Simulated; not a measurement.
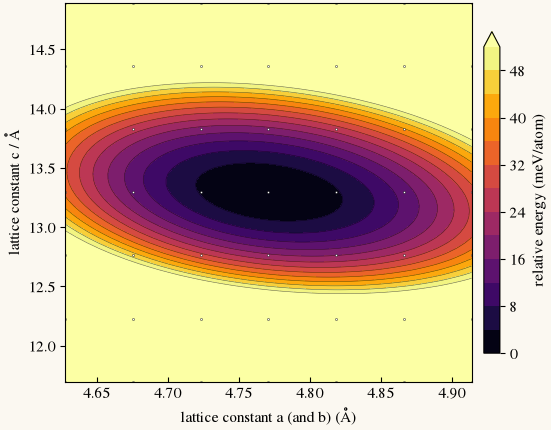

Al2O3 (R-3, No. 148; 10 atoms in the cell). The energy is mapped over the lattice constants a and c of the conventional cell. Coordinates scanned: (1) lattice constant a (and b); (2) lattice constant c. Nothing is relaxed (fractional coordinates fixed). Grid: 7 × 7 points. Points are written as (first, second). All energies are given in meV/atom relative to the lowest grid point. Theory: DFT LDA, scalar-relativistic, plane waves, PAW. Settings: cutoff 520 eV, k-mesh 6×6×6, gaussian smearing 0.05 eV, no spin polarisation.

The picture shows filled contours, dots at the grid points, one colour for all values above the top of the scale. Between grid points the surface is interpolated.

Where is the minimum, and how stiff is the well along each coordinate?

The interpolated minimum is at lattice constant a (and b) ≈ 4.771 Å, lattice constant c ≈ 13.29 Å. The curvatures there are about 32 eV/Å² and 1.4 eV/Å², with a cross term of about 1.7 eV/Å² (per cell of 10 atoms). Round the minimum the valley is somewhat tilted: raising lattice constant a (and b) shifts the best value of lattice constant c downwards (coupling k₁₂/√(k₁₁k₂₂) about 0.2).

PAW datasets: the set soft_1.

Time and hardware: a run of the calculation behind this (10 atoms in its input) needed 8.6 min (wall time) on 2 threads of Arm Neoverse N1. Command: `dft run input.yaml --threads 2 --pin off --max-ram 4096MiB --backend cpu --events-out ev --progress --plain --runs-dir out`. The host was shared, so the time is rough. The program was a development build.
